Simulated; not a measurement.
Crystal: Cu2Se, the end point of a relaxation at a target pressure of 20 GPa with DFT PBEsol, scalar-relativistic, plane waves, PAW.

```xyz
12
Lattice="5.4391 0.0000 0.0000 0.0000 5.4391 0.0000 0.0000 0.0000 5.4391" Properties=species:S:1:pos:R:3 pbc="T T T"
Cu    1.3598    1.3598    1.3598
Cu    2.7195    0.0000    0.0000
Se    0.0000    0.0000    0.0000
Cu    1.3598    4.0793    4.0793
Cu    2.7195    2.7195    2.7195
Se    0.0000    2.7195    2.7195
Cu    4.0793    1.3598    4.0793
Cu    0.0000    0.0000    2.7195
Se    2.7195    0.0000    2.7195
Cu    4.0793    4.0793    1.3598
Cu    0.0000    2.7195    0.0000
Se    2.7195    2.7195    0.0000
```

> What does its first Brillouin zone look like, and which path through it is standard?

It has a face-centred cubic lattice (cF; extended symbol cF2). The zone is a truncated octahedron in its combinatorial type: 14 faces (6 with 4 edges, 8 with 6 edges), 36 edges, 24 vertices. Path: Γ–X–U | K–Γ–L–W–X.

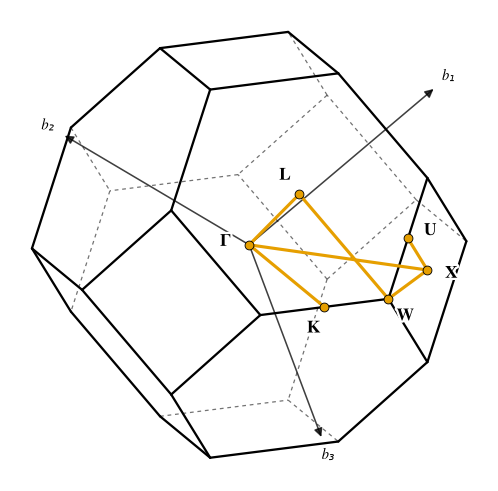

Labels and path follow the convention of Hinuma et al. (2017), as computed by seekpath; the arrows show the directions of the reciprocal primitive vectors b₁, b₂, b₃, in which coordinates are given; lengths include the factor 2π.

```csv
point,k₁,k₂,k₃,length of k (1/Å)
Γ,0,0,0,0.000
X,1/2,0,1/2,1.155
L,1/2,1/2,1/2,1.000
W,1/2,1/4,3/4,1.292
K,3/8,3/8,3/4,1.225
U,5/8,1/4,5/8,1.225
```

The run behind this (3 atoms in its input) took 80 s on one thread (processor not recorded). The program was a development build.
